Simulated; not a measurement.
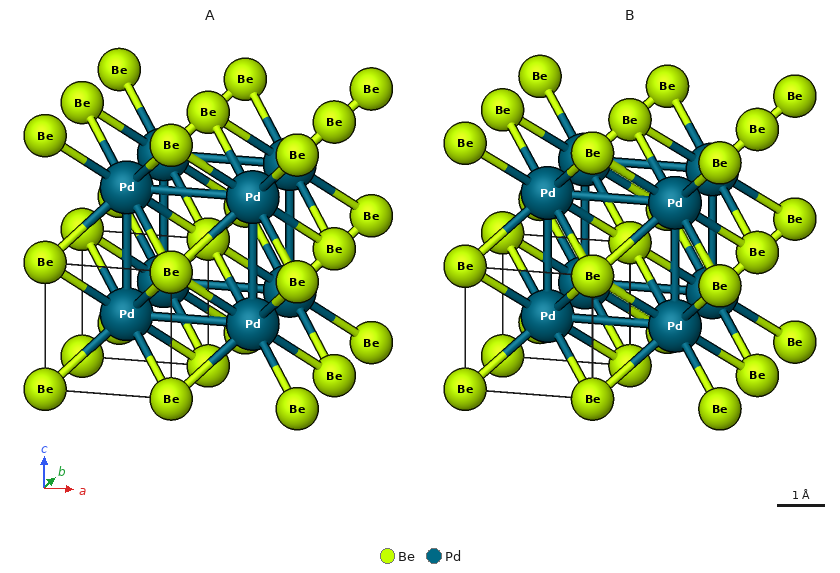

Two geometries of a crystal of BePd (set up in Pm-3m): one is the relaxed structure, the other was perturbed away from it. A ball-and-stick model of the cell of the calculation, repeated 2 × 2 × 2 with one cell outlined, seen slightly off an axis.

All numbers below come from DFT PBE, scalar-relativistic, plane waves, PAW. Set-up: plane-wave cutoff 420 eV; k-point mesh 14 × 14 × 14; occupations gaussian; smearing width 0.1 eV; no spin polarisation.

Q: Which one is perturbed?

A: Structure B is the perturbed one. Uniaxial strain along c, −3.0 %, is applied. The a and b axes and the atoms are relaxed. The drawn cell changes as follows: a = b 2.829 → 2.859 Å (+1.1 %), c 2.829 → 2.744 Å (−3.0 %); the volume changes by −0.9 %. The atoms keep their places relative to the cell (all moves are under 0.005 Å). Near-neighbour distances before and after: Pd–Pd 2.829 → 2.744 to 2.859 Å, Be–Pd 2.450 → 2.443 Å. The space group (tolerance 0.01 Å) goes from Pm-3m (No. 221) to P4/mmm (No. 123). Energy change: +4.0 meV per atom. The pressure goes from 0.0 to 1.9 GPa. The principal stresses (compression positive) are 5.7 GPa along c and none across it. It is metallic before and after.

Wall-clock times with 2 atoms in the input, where recorded: PBE single point, 2.7 s; PBE cell relaxation, 32 s. They ran on one thread (processor not recorded). The times give a sense of scale, and aren't a controlled comparison. The program was a development build.
